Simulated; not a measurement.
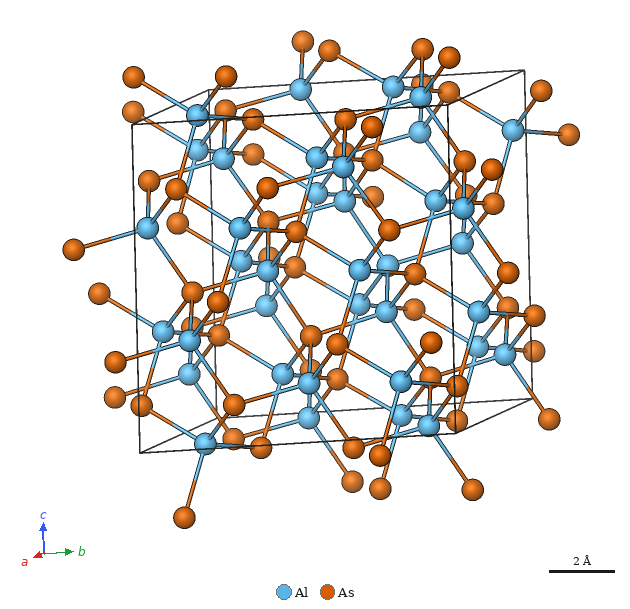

Ball-and-stick representation of a periodic structure, projected slightly off an axis. The simulation cell is drawn as a box. A few atoms beyond the faces are included.

Explain the picture.

Formula: Al25As23. Its lattice is rhombohedral (trigonal R), its space group R3 (No. 146). It has 48 atoms to the cell (25 Al, 23 As). Each As atom has four Al in a tetrahedral arrangement at about 2.4 to 2.5 Å around it. With all contacts inside bonding distance counted, the coordination numbers are Al 4. The bonds build a three-dimensional framework.

The model was built from a structure listed in the Materials Project, repeated into a supercell with a point defect put in. The atoms were relaxed in a fixed cell with the program, DFT PBE, scalar-relativistic, plane waves, PAW.

Run time: a run of the PBE relaxation behind this (48 atoms in its input) took 1.8 min of wall time on 4 threads of Arm Neoverse V1, with a peak memory of 2.8 GiB. The host was shared with other jobs. The program was a development build.
